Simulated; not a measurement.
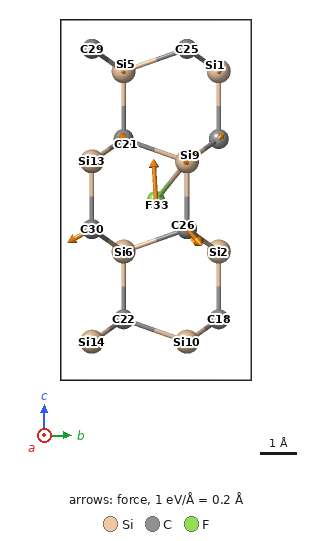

Starting geometry of a defect cell of composition Si₁₆C₁₆F (cell charge −1) with the computed forces as orange arrows. The picture is a ball-and-stick view of the cell of the calculation (origin shifted), seen along the a axis.

Case: F interstitial, charge -1, atoms relaxed.

The calculation used an electronic-structure code, DFT PBE, scalar-relativistic, plane waves, PAW. Settings: plane-wave cutoff 420 eV; k-point mesh 2 × 2 × 2; occupations gaussian; smearing width 0.02 eV; no spin polarisation; atoms relaxed in a fixed cell; force threshold 0.02 eV/Å; at most 60 steps.

> Is this structure relaxed? If not, where do the atoms go?

It isn't relaxed: the largest force vector, on the F atom, is 5.92 eV/Å. The final displacements follow the starting forces only in part (cosine between the two patterns 0.83). The energy falls by 1.983 eV per cell of the calculation in 5 geometry steps. Largest force component: 5.9 eV/Å at the start, 0.0017 eV/Å at the end. The F atom moves most: 0.39 Å roughly along +c. Largest moves by element: F 0.39 Å, C 0.10 Å, Si 0.09 Å. The lattice vectors keep their values. Near-neighbour distances that change, for instance: F–Si 2.116 → 1.901 Å, F–Si 2.047 → 1.901 Å, C–Si 1.907 → 1.971 Å, C–Si 1.893 → 1.844 Å. Among the angles between lasting bonds that change: C–Si–F 58.0° → 71.0°, C–Si–F 167.4° → 178.1°, C–Si–C 109.5° → 114.3°.

Limits of the set-up: the periodic images lie only 6.2 Å apart, so the values are limited by the cell's size; the cell is charged, on a uniform background, and energies carry no finite-size correction.

The PBE relaxation behind this (33 atoms in its input) needed 65 s of wall time on 4 threads of Intel Xeon at 2.5 GHz (Skylake/Cascade Lake), with a peak memory of 1.2 GiB. Launch command: `dft run input.yaml --threads 4 --pin off --max-ram 8192MiB --backend cpu --events-out ev --progress --plain --runs-dir out`. The host was shared, and the program was a development build.
